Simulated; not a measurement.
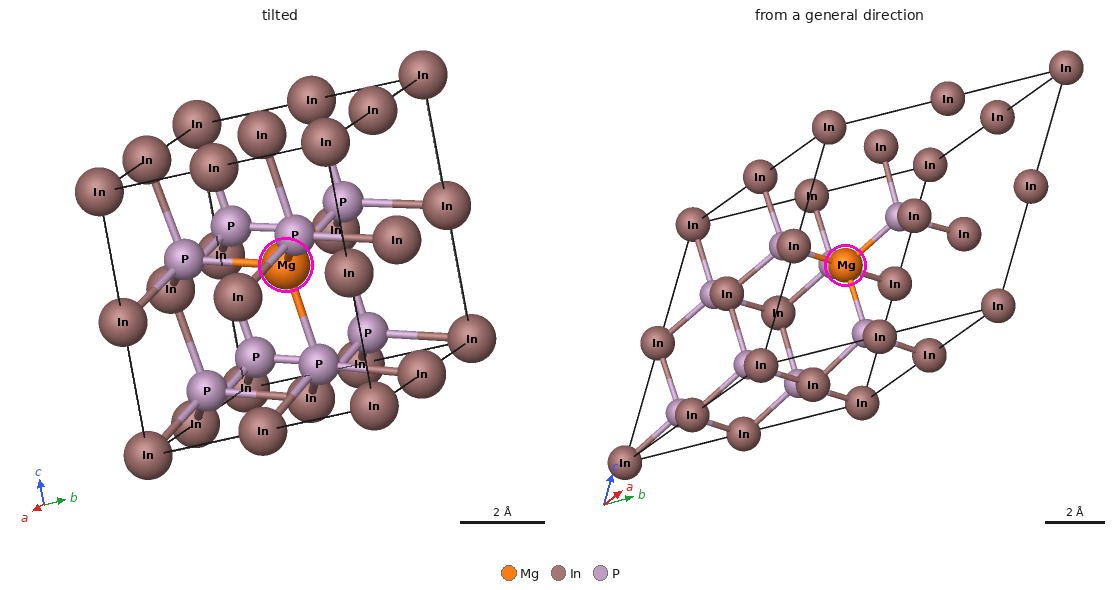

Crystal structure, ball-and-stick style, seen slightly off an axis and from a general direction. Thin lines show the supercell, with boundary atoms drawn in all their periodic places. The host is InP, in a cell of 16 sites, and the cell carries a charge of -1. A ring marks the defect's site.

Question: Which defect is modelled here, and what are its neighbours?

Answer: Magnesium on an indium site (a substitutional impurity). It is bonded to four P in a tetrahedral arrangement at about 2.5 Å.

The atoms were relaxed in the host's cell with DFT PBE, scalar-relativistic, plane waves, PAW.

Timing: the PBE relaxation behind this (16 atoms in its input) needed 84 s of wall time on 4 threads of Intel Xeon at 2.7 GHz, with a peak memory of 1.3 GiB. The machine was shared, and the program was a development build.
